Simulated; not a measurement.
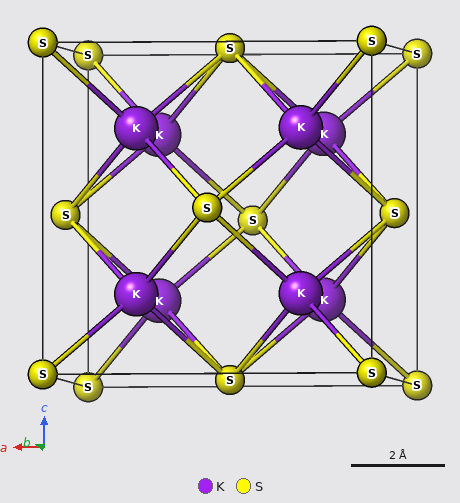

This is a symmetric starting cell of K$_{2}$S (made from another compound by putting K in place of Na). Style: ball-and-stick. Shown: the conventional cell (4 times the calculation's cell), from a free direction. Lengths and directions refer to the drawn axes.

Level of theory: DFT PBEsol, scalar-relativistic, plane waves, PAW. Set-up: plane-wave cutoff 420 eV; k-point mesh 6 × 6 × 6; occupations gaussian; smearing width 0.02 eV; no spin polarisation.

Now this is done to it. All lengths are scaled by −1.8 % (volume −5.2 %), the atoms keeping their fractional coordinates. No relaxation follows. The starting cell wasn't computed here and needn't be at equilibrium, so the pressure needn't be due to the change alone.

### Predict the response.

The pressure is 2.9 GPa (not all of it need come from the change, since the unchanged cell can be under pressure at this level too). All forces vanish by symmetry. Some distances before and after: K–S 3.113 → 3.058 Å. The space group stays Fm-3m (No. 225).

The changed structure in the same view:

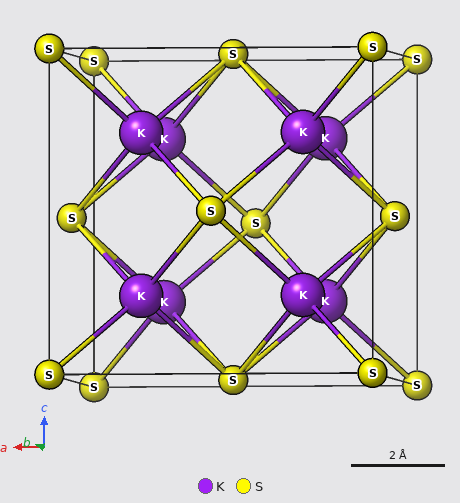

Run time: the PBEsol single point behind this (3 atoms in its input) took 2.6 s of wall time on one thread (processor not recorded). The program was a development build.
